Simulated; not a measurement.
System: ScF3, space group Pm-3m (No. 221), 4 atoms in the cell, relaxed with r2SCAN; cubic a = 4.030 Å. Starting point: r2SCAN, built-in PAW set, no spin polarisation, no spin-orbit coupling, 4×4×4 k mesh, 500 eV cutoff, fixed occupations. Many-body step: G0W0 with empty bands 246, screening cutoff 140 eV and frequency treatment contour deformation.

In r2SCAN the smallest gap over these k points is 6.98 eV, with direct gaps of 7.50 eV at Γ, 7.55 eV at X and 8.51 eV at R.

Q: What does G0W0 give?

A: Over the k points that were corrected, the smallest gap goes from 6.98 eV in r2SCAN (R to Γ) to 11.22 eV in G0W0 (R to Γ), a change of +4.24 eV (+61 %). Counted from the valence top, the lowest empty level moves by +4.24 eV at Γ, +4.26 eV at X and +4.46 eV at R; over the 10 points that were corrected the shifts run from +4.24 to +4.46 eV: a spread of 0.22 eV on a mean of 4.33 eV, so one scissor shift describes this level well. The quasiparticle weight (renormalisation factor) lies between 0.78 and 0.81 for the top filled and first empty levels.

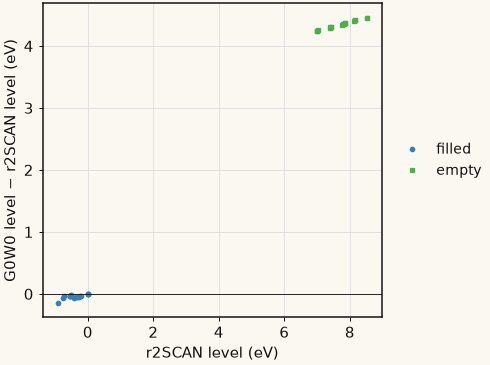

Change of each level from r2SCAN to G0W0 against its r2SCAN energy, both sets counted from their own valence top.

```
k point  r2SCAN direct gap (eV)  G0W0 direct gap (eV)
      Γ                    7.50                 11.75
      X                    7.55                 11.84
      R                    8.51                 12.97
```

The PAW data sets were made with another functional. Bands, cutoffs and mesh are finite, so these values aren't at the basis limit.

Timing: the run behind this (4 atoms in its input) needed 60 s (wall time) on 2 threads of Arm Neoverse V1, with a peak memory of 0.61 GiB. The command was `dft run input.yaml --threads 2 --pin off --max-ram 3686MiB --backend cpu --events-out ev --progress --plain --runs-dir out`. The host was shared, and the program was a development build.
